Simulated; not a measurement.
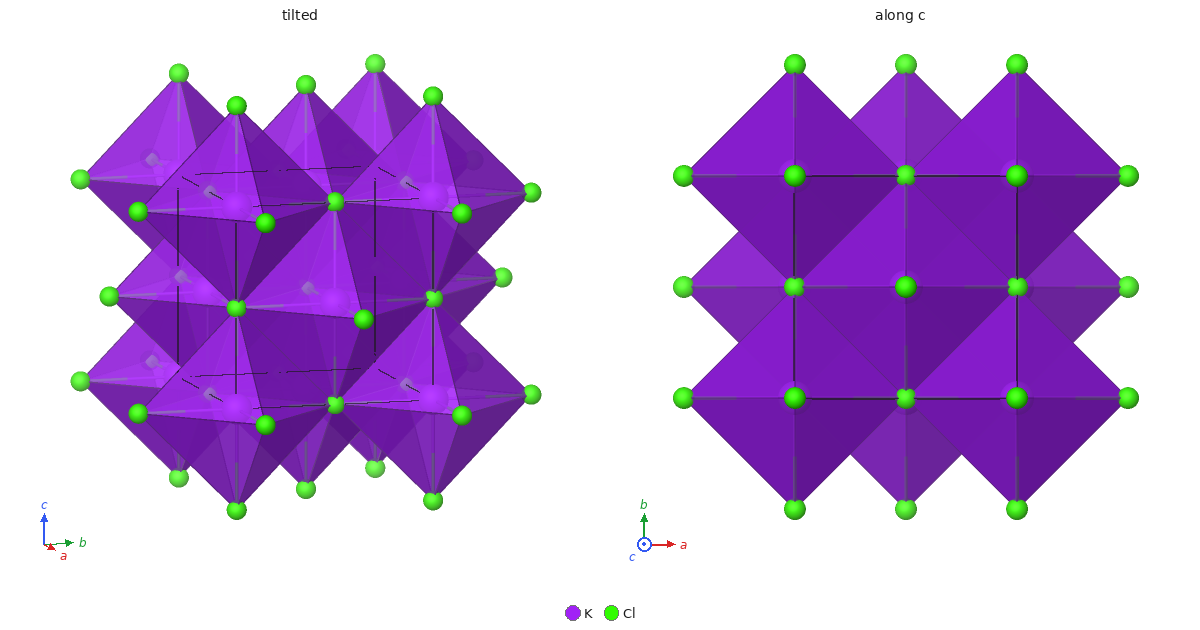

An orthographic polyhedral view of the structure, slightly off an axis and along the c axis. One conventional unit cell is outlined, and atoms on its boundary appear in each equivalent place. Some neighbours outside the box are added.

KCl, rock salt (NaCl type), space group Fm-3m (No. 225), a = 6.378 Å, b = 6.378 Å, c = 6.378 Å, α = 90.00°, β = 90.00°, γ = 90.00°. The initial geometry was a structure as deposited in the Crystallography Open Database. Earlier steps of the study may have refined or changed the cell and positions. The program was used for an electronic-structure calculation on it.

This one geometry was computed with an electronic-structure code (DFT, plane waves, PAW) at three levels of theory: r2SCAN, PBE and LDA.

> Which level gives the highest pressure at this volume, and what does that say about its equilibrium volume?

Highest: PBE (0.0 GPa), which points to the largest equilibrium volume. Lowest, with the smallest volume: LDA (-2.5 GPa). Levels within 0.5 GPa of each other can't be told apart.

> How does the band gap change with the level of theory?

LDA: a gap of 4.61 eV, direct; PBE: a gap of 5.05 eV, direct; r2SCAN: a gap of 5.69 eV, direct.

> Collect the results in a table.

| level | cutoff (eV) | k-mesh of the run's cell | gap (eV) | pressure (GPa) |
| --- | --- | --- | --- | --- |
| r2SCAN | 500 | 6×6×6 | 5.69 | -0.7 |
| PBE | 420 | 6×6×6 | 5.05 | 0.0 |
| LDA | 420 | 6×6×6 | 4.61 | -2.5 |

Gaps are taken on the k-mesh, the band path or extra points of each run.

Wall-clock times with 2 atoms in the input: LDA single point, 9.5 s; PBE single point, 9.6 s; r2SCAN single point, 16 s. They ran on one thread of Arm Neoverse V1. Launch command: `dft run input.yaml --threads 1 --pin off --max-ram 2560MiB --backend cpu --events-out ev --progress --plain --runs-dir out`. The times give a sense of scale, and aren't a controlled comparison. The hosts were shared with other jobs. The program was a development build.
